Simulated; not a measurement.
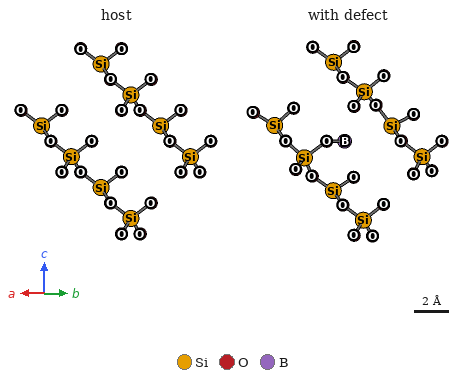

Left: perfect SiO2. Right: the same region with one point defect, after relaxing the atoms in a supercell of 48 sites. The picture is a ball-and-stick view of the atoms within 6.0 Å of one point, in a slice 4.2 Å thick across the line of sight, seen along [110].

The calculation used DFT PBE, scalar-relativistic, plane waves, PAW. Settings: plane-wave cutoff 420 eV; k-point mesh 2 × 2 × 2; occupations gaussian; smearing width 0.01 eV; collinear spin. The cell is small and the k-mesh coarse, so the numbers are rough. The axes drawn are those of the host's conventional cell.

Q: What kind of defect was made?

A: An extra boron atom is put between the host's atoms (an interstitial).

The charge state of the cell is 0.

Q: What does the relaxation do around it?

A: The B atom starts with 3 O at 2.26 Å around its place and ends with 1 O at 1.51 Å. Of the host's atoms, an oxygen atom moves furthest from its site, by 0.37 Å. The B atom itself moves 0.55 Å from where it was put. The cell's net moment is 1.00 μB. Relaxing the atoms from the host's sites lowers the energy by 0.39 eV. At a tolerance of 0.02 Å the relaxed supercell has space group C2.

Wall time of the runs, where recorded: PBE single point (48 atoms), 12 s; PBE relaxation (49 atoms), 16 min. They ran on 4 threads of Arm Neoverse V1. Each time covers all that its run computed. The machines were shared, and the program was a development build.
